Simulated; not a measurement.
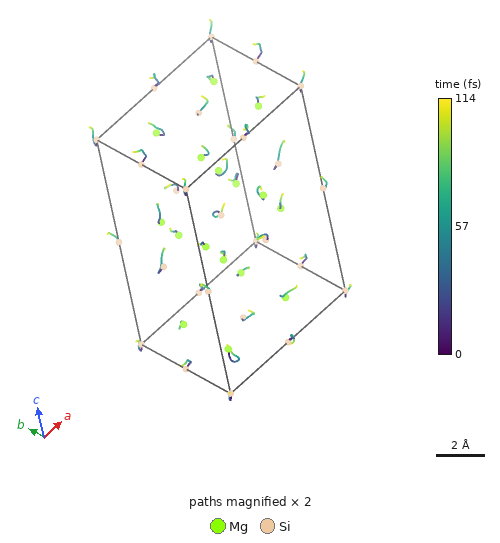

First-principles dynamics of a 24-atom cell of Mg₂Si (built on the database structure type), 114 fs long. Lines trace each atom's path, coloured by time; spheres stand at the starting positions. The excursions are magnified 2 times. Seen slightly off an axis in the reduced simulation cell.

All numbers below come from DFT, PBE, plane waves, PAW. Run with plane-wave cutoff 420 eV; k-point mesh 2 × 2 × 2; Fermi-Dirac smearing 0.052 eV; Langevin thermostat and barostat (NPT); set temperature 600 K; time step 3 fs.

The input:
```yaml
crystal:
  lattice:
    - [0.0, 6.3379410999, 6.3379410999]
    - [6.3379410999, 0.0, 6.3379410999]
    - [6.3379410999, 6.3379410999, 0.0]
  atoms:
    - { symbol: Mg, position: [0.125, 0.125, 0.125] }
    - { symbol: Mg, position: [0.375, 0.375, 0.375] }
    - { symbol: Si, position: [0.0, 0.0, 0.0] }
    - { symbol: Mg, position: [0.125, 0.125, 0.625] }
    - { symbol: Mg, position: [0.375, 0.375, 0.875] }
    - { symbol: Si, position: [0.0, 0.0, 0.5] }
    - { symbol: Mg, position: [0.125, 0.625, 0.125] }
    - { symbol: Mg, position: [0.375, 0.875, 0.375] }
    - { symbol: Si, position: [0.0, 0.5, 0.0] }
    - { symbol: Mg, position: [0.125, 0.625, 0.625] }
    - { symbol: Mg, position: [0.375, 0.875, 0.875] }
    - { symbol: Si, position: [0.0, 0.5, 0.5] }
    - { symbol: Mg, position: [0.625, 0.125, 0.125] }
    - { symbol: Mg, position: [0.875, 0.375, 0.375] }
    - { symbol: Si, position: [0.5, 0.0, 0.0] }
    - { symbol: Mg, position: [0.625, 0.125, 0.625] }
    - { symbol: Mg, position: [0.875, 0.375, 0.875] }
    - { symbol: Si, position: [0.5, 0.0, 0.5] }
    - { symbol: Mg, position: [0.625, 0.625, 0.125] }
    - { symbol: Mg, position: [0.875, 0.875, 0.375] }
    - { symbol: Si, position: [0.5, 0.5, 0.0] }
    - { symbol: Mg, position: [0.625, 0.625, 0.625] }
    - { symbol: Mg, position: [0.875, 0.875, 0.875] }
    - { symbol: Si, position: [0.5, 0.5, 0.5] }
kpoints:
  mp_grid: { grid: [2, 2, 2] }
hamiltonian:
  xc: pbe
scf:
  occupations: { method: fermi_dirac, width: 0.052 }
md:
  ensemble: npt_langevin
  temperature: 600
  timestep: 3.0
  n_steps: 40
  initial_velocities: maxwell_boltzmann
  seed: 4423
```

Launched with:
```bash
dft run input.yaml --threads 4 --pin off --max-ram 5529MiB --backend cpu --events-out ev --progress --plain --runs-dir out
```

Question: What do the traces tell about the motion?

Answer: In the second half of the run the atoms are, in the root-mean-square, this far from where they began (common drift taken out): Si 0.18 Å, Mg 0.18 Å. The run lasts only 114 fs, too short to tell vibration from diffusion. Over the second half the temperature averages 443 K (spread ±47 K). The potential energy is still drifting at the end, so the run hasn't reached equilibrium. The potential energy in the second half lies on average 57.2 meV per atom above the first frame. The mean pressure there is −0.9 GPa. The volume ends +7.4 % from the start. The conserved quantity stays between 0 and 0.25 meV per atom of its start. A straight-line fit has a slope that amounts to −0.022 meV per atom over 114 fs (under 0.1 % of the mean kinetic energy), and the ripple about it is 0.5 % of the kinetic energy's fluctuation. With a drift under 2 % and a ripple under 7 %, the integration is accurate. The run was cut off by its time limit after 38 steps.

Cost: 7.6 min on 4 threads of Arm Neoverse N1 (shared host), peak memory 2 GiB.
